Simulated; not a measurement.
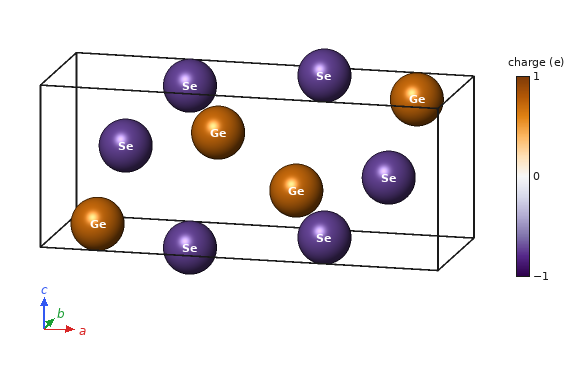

Spheres-only representation of a periodic structure, projected slightly off an axis. The frame is the simulation cell; atoms at its boundary are shown with their periodic copies. The atoms of this GeSe cell are coloured by their Bader charge.

Method used: DFT, PAW plane waves, r2SCANh. It ran with a kinetic-energy cutoff of 500 eV, k-mesh 2×6×6, Gaussian smearing of 0.06 eV, no spin polarisation.

### Which atoms are positive and which negative?

Most positive: Ge; most negative: Se. Charges: about Ge +0.7 e; Se -0.7 e.

The geometry is that of a structure as deposited in the Crystallography Open Database, scaled to 98.7 % of the listed volume, without relaxation. It was run through an electronic-structure code as a DFT input.

The run behind this (8 atoms in its input) needed 18 min of wall time on 2 threads of AMD EPYC 9R45 (Zen 5), with a peak memory of 4.2 GiB. The host was shared, and the program was a development build.
